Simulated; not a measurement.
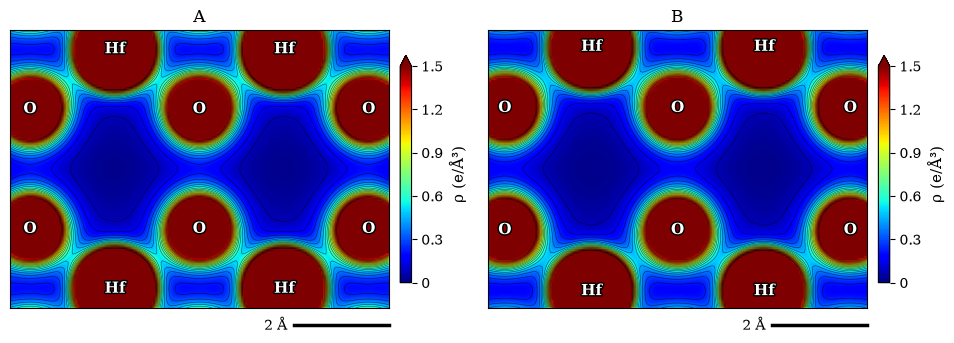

HfO$_{2}$. The valence electron density of two cells that differ in size, on the (101̄) plane of each (indices in the axes of the calculation cell), at one length scale and on one colour scale; one has 10.9 and the other 11.6 Å³ an atom.

The calculation used Kohn-Sham DFT of a periodic cell, r2SCAN, built-in PAW.

The density is the valence pseudo-density of a PAW calculation; it isn't the true density close to the nuclei.

The larger cell:

```
CELL_PARAMETERS angstrom
0.00000 2.59116 2.59116
2.59116 0.00000 2.59116
2.59116 2.59116 0.00000
ATOMIC_POSITIONS crystal
Hf 0.00000 0.00000 0.00000
O 0.75000 0.75000 0.75000
O 0.25000 0.25000 0.25000
```

The smaller cell: a = 3.593 Å, b = 3.593 Å, c = 3.593 Å, α = 60.00°, β = 60.00°, γ = 60.00°.

Which panel shows the smaller cell, and what does the compression change?

Panel A is the smaller cell, by 6 % in volume. From the larger cell to the smaller, the shortest Hf–O contact goes from 2.24 to 2.20 Å, and the density at its midpoint from 0.5 to 0.56 e/Å³; the pressure goes from −17 to −3.5 GPa; the Kohn–Sham gap goes from 4.2 eV to 4.4 eV.

Two timed runs behind this (r2SCAN single point; inputs of 3 atoms) took 3 s of wall time each, on one thread of Intel Xeon at 2.3 GHz. Launch command: `dft run input.yaml --threads 1 --pin off --max-ram 3584MiB --backend cpu --events-out ev --progress --plain --runs-dir out`. The hosts were shared, so the times are rough. The program was a development build.
